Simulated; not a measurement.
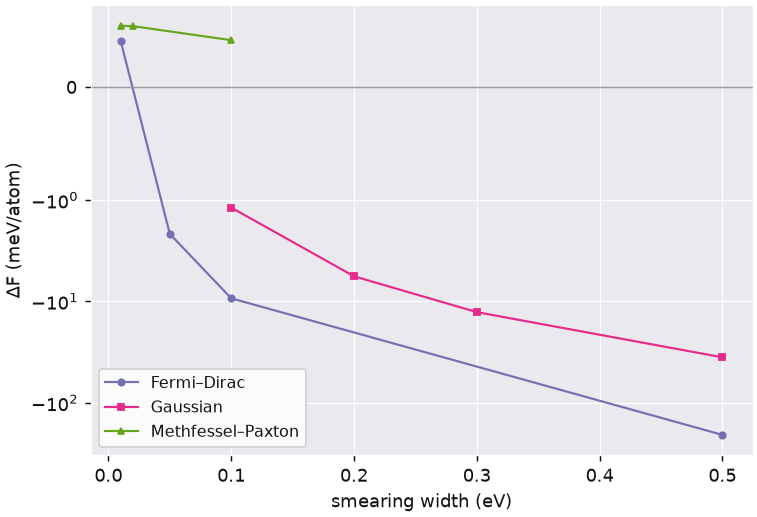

Free energy against smearing width for several smearing schemes.
System: CuO (P-1, 4 atoms in the cell).
Method: DFT PBEsol, scalar-relativistic, plane waves, PAW; cutoff 420 eV, 14×14×8 k-mesh.
ΔF is counted from the tetrahedron result.

How far does each scheme shift the free energy at its largest width?

Fermi–Dirac smearing: −210 meV/atom at 0.5 eV. Gaussian smearing: −36 meV/atom at 0.5 eV. Methfessel–Paxton smearing: within 1 meV/atom of zero at 0.1 eV. Fermi–Dirac and Gaussian smearing lower the free energy by a term of second order in the width, Fermi–Dirac the more as its tails are broader at the same width; Methfessel–Paxton and cold smearing are built to cancel that term.

Cost: 12 timed runs behind this (PBEsol single point) took 43 to 61 s of wall time each (median 47 s), on one thread of Arm Neoverse V1 or Intel Xeon Platinum 8259CL (Skylake/Cascade Lake). Shared hosts; development build.
